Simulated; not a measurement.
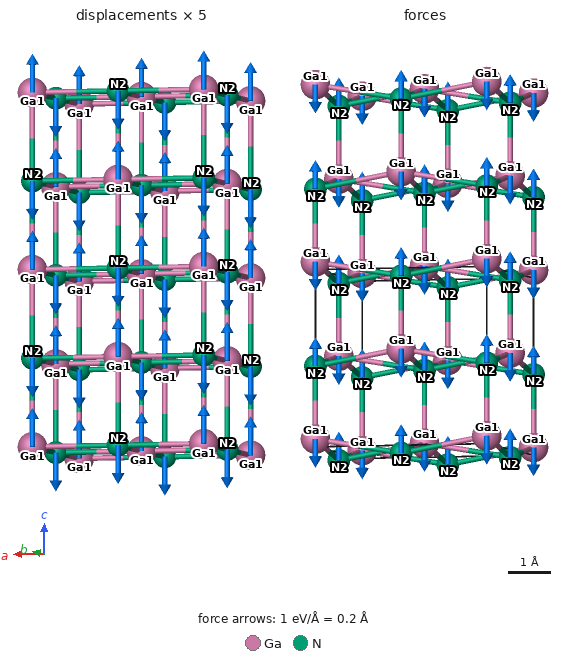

Left: a symmetric starting cell of GaN, with blue arrows for the displacements applied to it. Right: the displaced structure with the computed forces. Style: ball-and-stick. Shown: the conventional cell (4 times the calculation's cell), repeated 1 × 1 × 2 with one cell outlined, from a free direction. Lengths and directions refer to the drawn axes.

Theory: DFT r2SCAN, scalar-relativistic, plane waves, PAW. Settings: plane-wave cutoff 500 eV; k-point mesh 12 × 12 × 12; occupations gaussian; smearing width 0.02 eV; no spin polarisation.

### Where do the forces point?

Atoms are displaced by 0.19 Å: Ga1 0.19 Å along +c, N2 0.19 Å along −c. No relaxation follows. The starting cell wasn't computed here and needn't be at equilibrium, so the pressure needn't be due to the change alone. Some distances before and after: Ga–N 2.135 → 1.760 to 2.510 Å. The space group (tolerance 0.01 Å) goes from Fm-3m (No. 225) to I4mm (No. 107). The pressure is 10.4 GPa (not all of it need come from the change, since the unchanged cell can be under pressure at this level too). The principal stresses (compression positive) are 54.7 GPa along c and −11.8 GPa across it. The largest forces, 3.5 eV/Å, act on Ga1 and N2; on N2 it points along +c. The forces point straight back along the displacements (cosine −1.00).

Time and hardware: the r2SCAN single point behind this (2 atoms in its input) needed 14 s on one thread (processor not recorded). Command: `dft run input.yaml --threads 1 --pin off --max-ram 2560MiB --backend cpu --events-out ev --progress --plain --runs-dir out`. The program was a development build.
